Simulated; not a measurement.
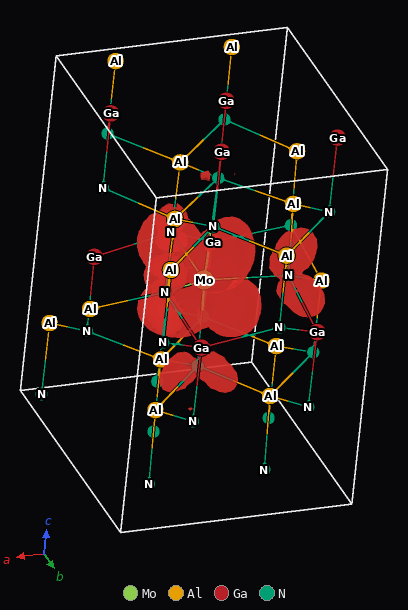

Mo on an aluminium site in Al2GaN3 (48-site supercell, relaxed). Density of the Kohn–Sham states between −0.68 and −0.07 eV from the Fermi level (set midway between the highest filled and lowest empty level), scaled to one electron: red surface at 0.01 1/Å³, in the supercell (defect at the centre) seen at an oblique angle.

Host space group Cm; k mesh 2×2×1, Gaussian smearing of 0.05 eV; spin-polarised. The Mo atom has relaxed 0.3 Å away from where it was put; distances are from its end position. The host cell comes from a database of computed structures, not from a measurement. Periodic copies of the defect are only 6.3 Å apart, so its states may overlap. The defect started at one place with small seeded moments; other sites and spin states weren't tried.

Theory: DFT PBE, scalar-relativistic, plane waves, PAW.

Core electrons are frozen (PAW), so the fields are smoothed inside the atomic spheres.

> Describe this state.

The summed density of these states is localised: about 90 % of it stands above the even share that like atoms far from the site hold, and about 85 % lies on the five atoms within 2.3 Å of the site, out of 48. The largest shares are on the Mo atom at the site (55 %), two N atoms 2.0 Å from the site (15 % together) and one N atom 2.2 Å from the site (under 10 %).
Shares are sums over atomic cells sized by the Bader volumes.
Projected on a minimal set of atomic orbitals, a measure other than the cells, its character is Mo 4d (70 %) and N 2p (15 %).
The window holds 2.2 one-electron states a cell.
The perfect supercell's gap on this k mesh is 3.3 eV (semilocal functionals narrow gaps, and a coarse mesh can miss the band edges).

Run times: 34 s (state densities), 12 s (perfect supercell) and 5.3 min (neutral defect), on 4 threads of Arm Neoverse N1, with other jobs on the host.
